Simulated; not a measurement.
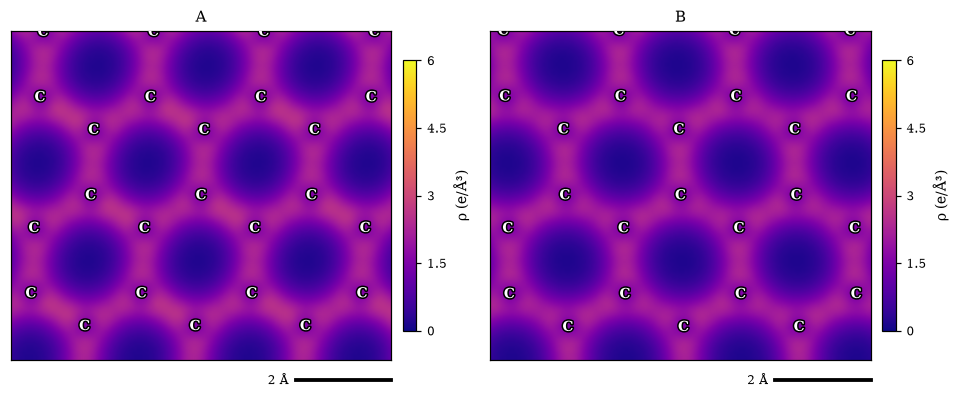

C. The valence charge density (pseudo) of two cells that differ in size and shape, on the (001) plane of each (indices in the axes of the calculation cell), at one length scale and on one colour scale: B has 10.9 Å³ an atom and A 9.6.

A point of a scan over the structure, not its minimum; a cell that goes back to a database of computed crystals (as listed there, or changed since), not necessarily the ambient phase; PAW files of the earlier set (soft_1).

These are results of DFT PBE, scalar-relativistic, plane waves, PAW, not measurements.

Core electrons are frozen (PAW), and the valence fields are smoothed inside the atomic spheres.

The larger cell:

```
C
1.0
     1.18954   -2.11617    0.00000
     1.18954    2.11617    0.00000
     0.00000    0.00000    8.62599
C
4
Direct
  0.08333 0.91667 0.75030
  0.58333 0.41667 0.24970
  0.91667 0.08333 0.24970
  0.41667 0.58333 0.75030
```

The smaller cell: a = 2.318 Å, b = 2.318 Å, c = 8.070 Å, α = 90.00°, β = 90.00°, γ = 117.31°.

What does the compression do to the bonding and the properties?

Answer. From the larger cell to the smaller, one C–C contact goes from 1.41 to 1.32 Å, and the density at its midpoint from 2.1 to 2.5 e/Å³; the pressure goes from 16 to 42 GPa.

Run times: of two timed runs behind this (PBE single point; inputs of 4 atoms), the shorter took 13 s of wall time and the longer 18 s, on 2 threads of Arm Neoverse V1. Launch command: `dft run input.yaml --threads 2 --pin off --max-ram 4096MiB --backend cpu --events-out ev --progress --plain --runs-dir out`. The hosts were shared with other jobs. The program was a development build.
